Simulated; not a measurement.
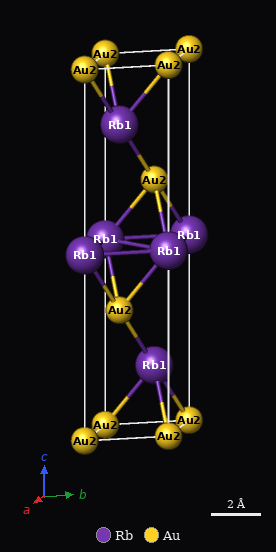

Reference structure: a symmetric starting cell of RbAu (made from another compound by putting Rb in place of Li). Style: ball-and-stick. Shown: the conventional cell (3 times the calculation's cell), slightly off an axis. Lengths and directions refer to the drawn axes.

The calculation used DFT PBE, scalar-relativistic, plane waves, PAW. (plane-wave cutoff 420 eV; k-point mesh 15 × 15 × 15; occupations gaussian; smearing width 0.1 eV; no spin polarisation)

Change: All lengths are scaled by +3.4 % (volume +10.6 %), the atoms keeping their fractional coordinates. No relaxation follows. The starting cell wasn't computed here and needn't be at equilibrium, so the pressure needn't be due to the change alone.

Predict the response.

The pressure is 2.1 GPa (not all of it need come from the change, since the unchanged cell can be under pressure at this level too). The principal stresses (compression positive) are −2.3 GPa along c and 4.3 GPa across it. All forces vanish by symmetry. Among the bonded contacts that change: Rb–Rb 3.574 → 3.696 Å, Au–Rb 3.302 → 3.415 Å. The space group stays R-3m (No. 166).

Drawn alike, the variant:

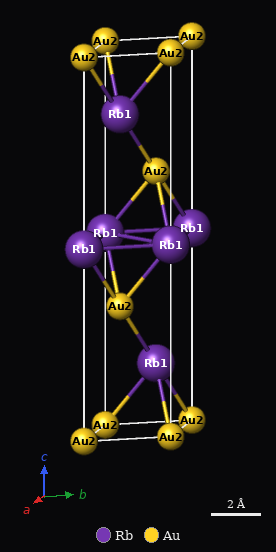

The PBE single point behind this (2 atoms in its input) took 11 s of wall time on one thread (processor not recorded). The program was a development build.
